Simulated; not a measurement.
System: SnO2, space group P6_3/mmc (No. 194), 6 atoms in the cell.

Space group P6_3/mmc (No. 194). a = 3.231 Å, b = 3.231 Å, c = 10.791 Å, α = 90.00°, β = 90.00°, γ = 120.00°
```tsv
atom	site	symmetry	x	y	z
Sn	2a	-3m.	0.0000	0.0000	0.0000
O	4f	3m.	0.3333	0.6667	0.9059
```

Method: r2SCAN, built-in PAW, no spin polarisation, no spin-orbit coupling, 9×9×3 k mesh, 500 eV cutoff.

What will the band structure look like? The path is Γ–M–K–Γ–A–L–H–A|L–M|K–H.

The material is gapped. The gap along this path is 2.60 eV and indirect, from the valence-band top between K and Γ to the conduction-band bottom at Γ; the smallest direct gap is 3.00 eV, at Γ. At M the top valence band lies only 0.10 eV lower. The top valence band spans 0.7 eV and the lowest conduction band 4.1 eV. The direct gaps are 6.93 eV at H, 3.00 eV at Γ and 6.11 eV at L.

The PAW data sets were made with another functional. LDA, GGA and most meta-GGA functionals understate gaps. The cell is at −6 GPa in this functional. The usual form of SnO2 is rutile.

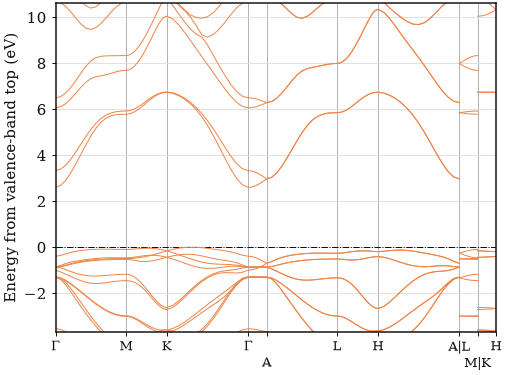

Band structure. Energies are counted from the top of the valence band.

A run of the r2SCAN band structure behind this (6 atoms in its input) took 16 s of wall time on 2 threads of Arm Neoverse V2, with a peak memory of 0.66 GiB. Launch command: `dft run input.yaml --threads 2 --pin off --max-ram 5632MiB --backend cpu --events-out ev --progress --plain --runs-dir out`. The host was shared, so the time is rough. The program was a development build.
